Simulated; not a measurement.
**Single-point calculation, with input and output: GaSb (part 1 of 2)**

System: GaSb (slab, 18 atoms in the cell).
Method: DFT PBEsol, scalar-relativistic, plane waves, PAW, no spin polarisation.

The structure derives from an entry of the Crystallography Open Database. It belongs to a series of runs on one base structure; here: (2 1 0) slab cut from the bulk. Figures and captions count atoms from 1; the log counts them from 0 in places.

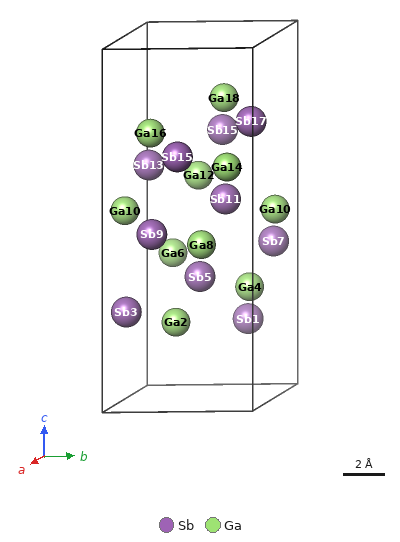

The input geometry (spheres-only view of the cell of the calculation, with the vacuum cut short, seen slightly off an axis; atoms are numbered from 1 in the order of the input). An atom can appear more than once, as a periodic image.

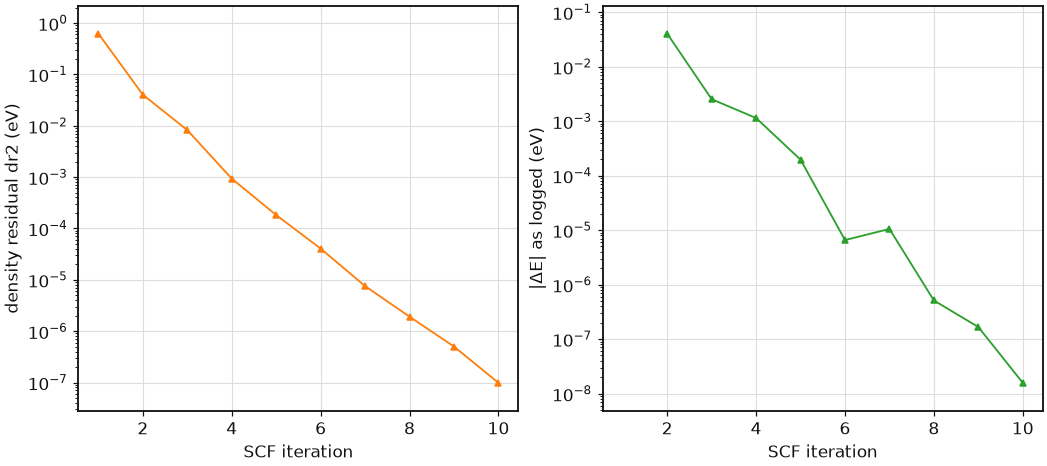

Convergence of the self-consistent field: density residual dr2 and size of the energy change against the SCF iteration. The residual falls at every step.

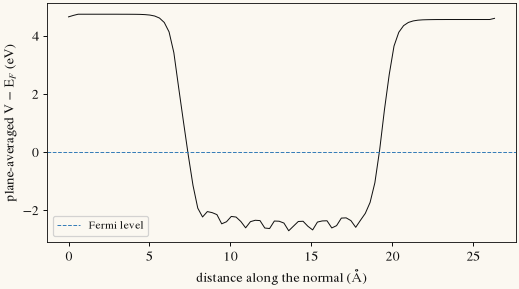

Plane average of the electrostatic potential energy of an electron across the cell, from the Fermi level. The vacuum level lies 4.55 eV above the Fermi level on the upper side and 4.73 eV on the lower.

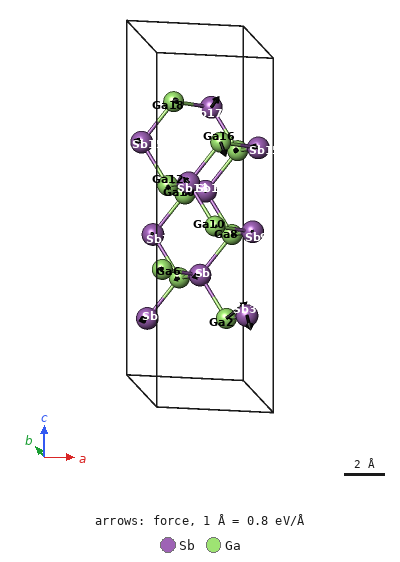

Forces on the atoms as black arrows (ball-and-stick view of the cell of the calculation, with the vacuum cut short, seen slightly off an axis; atoms are numbered from 1 in the order of the input). The largest act on Ga2 (1.13 eV/Å); Sb3 (0.81 eV/Å); Ga16 (0.73 eV/Å); Sb17 (0.62 eV/Å), among others. The geometry is not a stationary point of this energy.

The input that produced these results follows, with the program's output.

### Input
```yaml
crystal:
  lattice:
    - [6.1112281945, 0.0, 0.0]
    - [-3.0556140972, 6.8325608344, 0.0]
    - [0.0, 0.0, 26.6153534185]
  atoms:
    - { symbol: Sb, position: [0.1, 0.7, 0.2817922378] }
    - { symbol: Ga, position: [0.7, 0.4, 0.3074637392] }
    - { symbol: Sb, position: [0.8, 0.1, 0.3331352407] }
    - { symbol: Ga, position: [0.4, 0.8, 0.3588067421] }
    - { symbol: Sb, position: [0.5, 0.5, 0.3844782435] }
    - { symbol: Ga, position: [0.1, 0.2, 0.410149745] }
    - { symbol: Sb, position: [0.2, 0.9, 0.4358212464] }
    - { symbol: Ga, position: [0.8, 0.6, 0.4614927478] }
    - { symbol: Sb, position: [0.9, 0.3, 0.4871642493] }
    - { symbol: Ga, position: [0.5, 0.0, 0.5128357507] }
    - { symbol: Sb, position: [0.6, 0.7, 0.5385072522] }
    - { symbol: Ga, position: [0.2, 0.4, 0.5641787536] }
    - { symbol: Sb, position: [0.3, 0.1, 0.589850255] }
    - { symbol: Ga, position: [0.9, 0.8, 0.6155217565] }
    - { symbol: Sb, position: [0.0, 0.5, 0.6411932579] }
    - { symbol: Ga, position: [0.6, 0.2, 0.6668647593] }
    - { symbol: Sb, position: [0.7, 0.9, 0.6925362608] }
    - { symbol: Ga, position: [0.3, 0.6, 0.7182077622] }
basis:
  ecutwfc: 420
kpoints:
  mp_grid: { grid: [6, 5, 1] }
hamiltonian:
  xc: pbesol
scf:
  occupations: { method: gaussian, width: 0.1 }
output:
  forces: true
  stress: true
  eigenvalues: true
efield:
  axis: 3
  dipole_correction: true
  ramp_width: 0.04
```

Launched with:
```bash
dft run input.yaml --threads 2 --pin off --max-ram 5120MiB --backend cpu --events-out ev --progress --plain --runs-dir out
```

### Log
```
Engine: dft, x86_64-unknown-linux-gnu
Pseudopotentials: kind: paw
Pseudopotential: Sb, paw, valence charge 15, recommended cutoff 420 eV (normal), Sb.paw
Pseudopotential: Ga, paw, valence charge 13, recommended cutoff 420 eV (normal), Ga.paw
Functional definition: PBEsol
  exchange = pbesol_x
  correlation = pbesol_c
Crystal: 18 atoms, lattice volume = 1111.333 Å³
Basis set: ecut = 420 eV, 21757 PW (Γ), exchange–correlation on 90×108×360 points (8 copies of the dense FFT grid, shifted against one another)
Bands: 152, of which v1, the nominal top of the filled ones, is band 126 counted from 1 (125 counted from 0)
Symmetry: 1 space group operations
Space group: P1 (ITA 1), of the structure as read, at distance tolerance 1.0e-4 Å
k-points: 16 of 30 (time reversal used)
Non-local potential: Sb, projectors of the file, l = 0: 2, l = 1: 2, l = 2: 2, l = 3: 2
Non-local potential: Ga, projectors of the file, l = 0: 2, l = 1: 2, l = 2: 3, l = 3: 1
PAW form: soft (Blöchl's): semilocal exchange-correlation on the pseudo side does not see the compensation charge
PAW frozen core: Sb, regenerated for the run's functional, and the local potential with it (the file was generated under x = pbe(κ = 0.804, μ = 0.2195149727645171), c = pbe(β = 0.06672455060314922))
PAW frozen core: Ga, regenerated for the run's functional, and the local potential with it (the file was generated under x = pbe(κ = 0.804, μ = 0.2195149727645171), c = pbe(β = 0.06672455060314922))
PAW one-centre angular grid: Sb, 590 points (default); XC on 64 Gauss nodes
PAW one-centre angular grid: Ga, 590 points (default); XC on 64 Gauss nodes
Initial density: superposition of atomic densities (neutral atoms: chi_scale 0, normalization atom), corrected by the library's trained network
Initial wavefunctions: pseudopotential atomic-orbital guess
Functional: x = pbesol(κ = 0.804, μ = 0.12345679012345678), c = pbesol(β = 0.046)
SCF iter   1: F=—  HF=-91357.843365 eV  |F-HF|=—  |Δ(HF+E_count)|=         —  Δρ=2.67e-3  dr2=6.18e-1  ethr=1.77e-3  p=0.081 e·Å  D=1.32e-2 V/Å  ΔV_dip=-0.35 eV  dr2_dipole=4.25e-1  V_vac-E_F(+/−)=4.54/4.89 eV  ⟨swp⟩=6.4  Hψ=9300  notcnv=0  defer=72
efield: sawtooth ramp at fractional position 0.9800 (placed from the atoms, in the widest stretch of the axis that holds none; the zero of the levels goes with the place), width 0.0400; the density the first Hamiltonian is built on has a dipole p = 0.081 e·Å; the dipole correction subtracts the counter field D = 1.32e-2 V/Å, which shifts the + side's vacuum level by -0.35 eV against the − side's; the planar-averaged density in the ramp window peaks in size at 2.0e-6 e/Å³
preconditioner: auto → LDOS  [metal: Δε(μ)=0.030 eV  Ē_g=13.262 eV  σ=0.100 eV  W_gap=0.16  n_scr=184 (ndim 8)  ℏωp=14.2 eV  f_vac=0.498  D(μ)=7.66/eV (n_scr^D=18)  β→1.0]
SCF iter   2: F=—  HF=-91357.803099 eV  |F-HF|=—  |Δ(HF+E_count)|=   4.03e-2  Δρ=9.63e-4  dr2=4.01e-2  ethr=2.45e-4  p=0.032 e·Å  D=5.19e-3 V/Å  ΔV_dip=-0.14 eV  dr2_dipole=2.05e-2  V_vac-E_F(+/−)=4.58/4.72 eV  ⟨swp⟩=2.0  Hψ=2907  notcnv=0  defer=261
SCF iter   3: F=—  HF=-91357.800573 eV  |F-HF|=—  |Δ(HF+E_count)|=   2.53e-3  Δρ=5.61e-4  dr2=8.19e-3  ethr=1.59e-5  p=0.043 e·Å  D=7.00e-3 V/Å  ΔV_dip=-0.19 eV  dr2_dipole=2.56e-3  V_vac-E_F(+/−)=4.56/4.75 eV  ⟨swp⟩=2.0  Hψ=4182  notcnv=0  defer=261
SCF iter   4: F=—  HF=-91357.799435 eV  |F-HF|=—  |Δ(HF+E_count)|=   1.14e-3  Δρ=2.20e-4  dr2=9.31e-4  ethr=3.25e-6  p=0.042 e·Å  D=6.83e-3 V/Å  ΔV_dip=-0.18 eV  dr2_dipole=1.16e-4  V_vac-E_F(+/−)=4.56/4.74 eV  ⟨swp⟩=2.0  Hψ=3727  notcnv=0  defer=261
SCF iter   5: F=—  HF=-91357.799238 eV  |F-HF|=—  |Δ(HF+E_count)|=   1.96e-4  Δρ=8.40e-5  dr2=1.82e-4  ethr=3.69e-7  p=0.042 e·Å  D=6.80e-3 V/Å  ΔV_dip=-0.18 eV  dr2_dipole=2.08e-6  V_vac-E_F(+/−)=4.55/4.73 eV  ⟨swp⟩=2.0  Hψ=3458  notcnv=0  defer=261
SCF iter   6: F=—  HF=-91357.799232 eV  |F-HF|=—  |Δ(HF+E_count)|=   6.56e-6  Δρ=3.70e-5  dr2=4.04e-5  ethr=7.20e-8  p=0.042 e·Å  D=6.88e-3 V/Å  ΔV_dip=-0.18 eV  dr2_dipole=2.96e-8  V_vac-E_F(+/−)=4.55/4.73 eV  ⟨swp⟩=2.0  Hψ=3671  notcnv=0  defer=261
SCF iter   7: F=—  HF=-91357.799242 eV  |F-HF|=—  |Δ(HF+E_count)|=   1.05e-5  Δρ=1.55e-5  dr2=7.53e-6  ethr=1.60e-8  p=0.043 e·Å  D=6.93e-3 V/Å  ΔV_dip=-0.18 eV  dr2_dipole=1.03e-6  V_vac-E_F(+/−)=4.55/4.73 eV  ⟨swp⟩=2.0  Hψ=3092  notcnv=0  defer=235
SCF iter   8: F=—  HF=-91357.799242 eV  |F-HF|=—  |Δ(HF+E_count)|=   5.10e-7  Δρ=6.63e-6  dr2=1.91e-6  ethr=2.99e-9  p=0.043 e·Å  D=6.93e-3 V/Å  ΔV_dip=-0.18 eV  dr2_dipole=1.93e-7  V_vac-E_F(+/−)=4.55/4.73 eV  ⟨swp⟩=2.0  Hψ=3414  notcnv=0  defer=235
SCF iter   9: F=—  HF=-91357.799242 eV  |F-HF|=—  |Δ(HF+E_count)|=   1.66e-7  Δρ=3.90e-6  dr2=5.01e-7  ethr=7.58e-10  p=0.043 e·Å  D=6.93e-3 V/Å  ΔV_dip=-0.18 eV  dr2_dipole=1.17e-8  V_vac-E_F(+/−)=4.55/4.73 eV  ⟨swp⟩=2.0  Hψ=3395  notcnv=0  defer=235
SCF iter  10: F=-91357.799242 eV  HF=-91357.799242 eV  |F-HF|=8.06e-8  |Δ(HF+E_count)|=   1.57e-8  Δρ=1.70e-6  dr2=9.85e-8  ethr=3.97e-11  p=0.043 e·Å  D=6.93e-3 V/Å  ΔV_dip=-0.18 eV  dr2_dipole=2.93e-8  V_vac-E_F(+/−)=4.55/4.73 eV  ⟨swp⟩=13.6  Hψ=12950  notcnv=0
SCF 1 converged in 10 iterations: F = -91357.799242 eV  dr2 = 9.85e-8
  greatest PAW one-centre occupation: 0.996 electrons in one spin orbital (limit 2), on the Sb atom at site 0 (counted from 0), in its partial waves of l = 2
SCF converged after 10 iterations
Free energy (F): -91357.799242 eV
Harris-Foulkes:  -91357.799242 eV  (|F-HF|=8.06e-8)
Internal energy: -91357.751210 eV  (E = F + TS)
E sigma→0 (E₀):  -91357.775226 eV
Entropy (-TS):   -0.048032 eV (-2.668 meV/atom)
Fermi energy:    0.991181 eV
Dipole field:    D = 0.006833 V/Å  (p = 0.041963 e·Å, saw-weighted, corrected)
Work function:   Φ+ = 4.5507 eV   Φ− = 4.7325 eV
Levels:          The Fermi level and band energies are counted from a zero that moves with the ramp; work functions are not
--- Per-component energies (eV) ---
  E_band       = -4000.402550
  E_kinetic    = 2902.795845
  E_local      = -211813.284801  (includes V_loc(G=0)·N_el)
  E_nonlocal   = 7101.459522
  E_hartree    = 103661.543039
  E_xc         = -1847.202538
  E_vxc        = -1382.530610  (∫ρ·V_xc dr)
  E_paw        = -58032.221542  (= ΣΔE_a)
  E_vpaw       = -8132.029576  (= ΣTr[D̂ρ^β])
  E_aug_tail   = -0.001021  (compensation charges beyond the density's cutoff)
  E_efield     = 0.000143  (sawtooth field / dipole correction)
  E_vefield    = 0.042302  (∫n·V_field dr)
  E_ewald      = 66658.406629
  E_core_change = 10.753514  (= ΣΔE_core)
  E_smearing   = -0.048032  (= −TS)
  E_closure    = 0.000000  (closes the sum)
  Σ components = -91357.799242   (vs F -91357.799242, Δ=0.00e0)
--- Forces (eV/Å), atoms counted from 1 ---
  atom   1  Sb    -0.42602219     0.24516516    -0.19532820
  atom   2  Ga     0.78000901     0.51173195     0.63344684
  atom   3  Sb     0.28735742    -0.57680690    -0.48914851
  atom   4  Ga    -0.21226967    -0.12065249    -0.09090605
  atom   5  Sb    -0.32799768    -0.15502101    -0.09673163
  atom   6  Ga    -0.13520316     0.12750614    -0.00753200
  atom   7  Sb    -0.09139174    -0.04635286     0.09998869
  atom   8  Ga     0.15013306    -0.02992292     0.00547561
  atom   9  Sb    -0.06755127     0.04117261     0.06892666
  atom  10  Ga     0.11663490     0.01898703    -0.03455565
  atom  11  Sb    -0.07516012    -0.02168045    -0.04684125
  atom  12  Ga     0.04354831    -0.15183965    -0.16299049
  atom  13  Sb    -0.25795963     0.10020927     0.20960925
  atom  14  Ga    -0.23239340     0.15105881    -0.00924076
  atom  15  Sb    -0.36972094     0.09330506     0.07184031
  atom  16  Ga     0.30756015    -0.38727590    -0.53193665
  atom  17  Sb     0.26455930     0.37220988     0.41425769
  atom  18  Ga     0.24586538    -0.17177978     0.16170792
  max |Σ_I F_I| component: 4.18e-5 eV/Å
--- Stress (GPa, compression-positive) ---
       -0.285993       0.094402       0.118491
        0.094402      -0.320028      -0.114519
        0.118491      -0.114519       0.233761
  P = ⅓ Tr σ = -0.1241 GPa (-1.241 kbar)
--- Band table (eV; the first three rows and the last of 16) ---
```

Timing: the PBEsol single point behind this (18 atoms in its input) needed 77 s of wall time on 2 threads of Intel Xeon 6975P-C (Granite Rapids), with a peak memory of 3.1 GiB. The host was shared, so the time is rough. The program was a development build.
